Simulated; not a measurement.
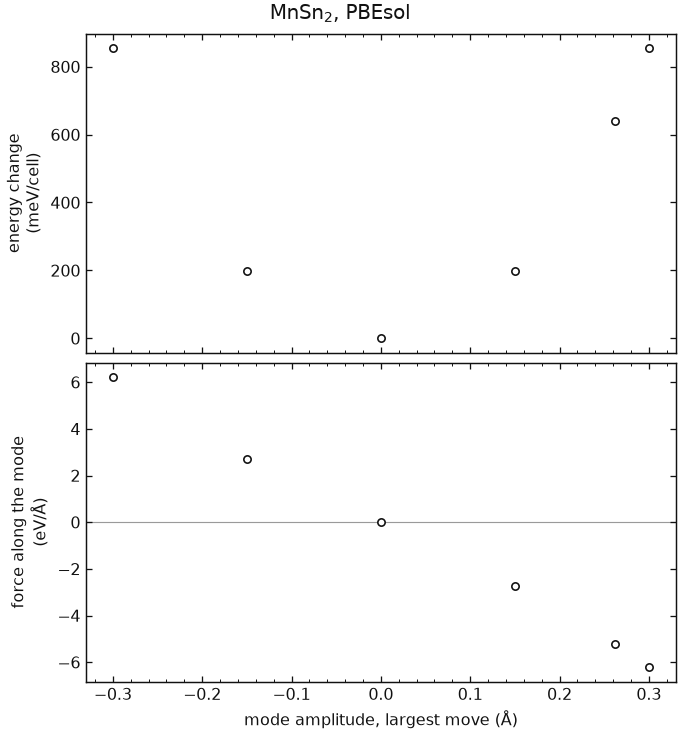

Plotted: energy change and force along the mode against mode amplitude for MnSn₂, space group I4/mcm (No. 140).

Starting cell:
```xyz
6
Lattice="-3.2530 3.2530 2.6594 3.2530 -3.2530 2.6594 3.2530 3.2530 -2.6594" Properties=species:S:1:pos:R:3 pbc="T T T"
Mn    0.0000    0.0000    3.9892
Mn    0.0000    0.0000    1.3297
Sn    4.3231    1.0701    0.0000
Sn    2.1829    1.0701    2.6594
Sn   -1.0701    2.1829    2.6594
Sn    1.0701    2.1829    0.0000
```

Displacement pattern for amplitude 1 (x, y, z for each atom, in the order of the cell):
| atom | x | y | z |
| --- | --- | --- | --- |
| Mn1 | 0.00 | 0.00 | 0.00 |
| Mn2 | 0.00 | 0.00 | 0.00 |
| Sn3 | 0.00 | 0.00 | 1.00 |
| Sn4 | 0.00 | 0.00 | −1.00 |
| Sn5 | 0.00 | 0.00 | 1.00 |
| Sn6 | 0.00 | 0.00 | −1.00 |

Method: a normal mode of the cell frozen into a crystal at growing amplitude, by plane-wave density functional theory with PAW datasets, free energies less that of the undisturbed cell; scalar-relativistic. Level: PBEsol, collinear spin.

wave cutoff 420 eV; k mesh 12×12×12; occupations Gaussian; smearing width 0.15 eV; k shift (0, 0, 0) (mesh steps); start relaxed.

The points at mode amplitude −0.225, −0.075, 0.15 and 0.3 follow from computed ones by symmetry.

The points at mode amplitude −0.2250 Å, −0.0750 Å, 0.0750 Å and 0.2250 Å are left out of the plot. What values does the calculation give there?

```tsv
mode amplitude, largest move (Å)	energy change (meV/cell)	force along the mode (eV/Å)
-0.2250	461.7	4.3
-0.0750	49.0	1.3
0.0750	49.0	-1.3
0.2250	461.7	-4.3
```

Caveats: state may not be the lowest.

Cost: 5 of the runs behind this (PBEsol single point; inputs of 6 atoms) took 56 to 60 s of wall time each (median 58 s), on 2 threads of AMD EPYC 9R45 (Zen 5). Launch command: `dft run input.yaml --threads 2 --pin off --max-ram 5120MiB --backend cpu --events-out ev --progress --plain --runs-dir out`. The hosts were shared, so the times are rough. The program was a development build.
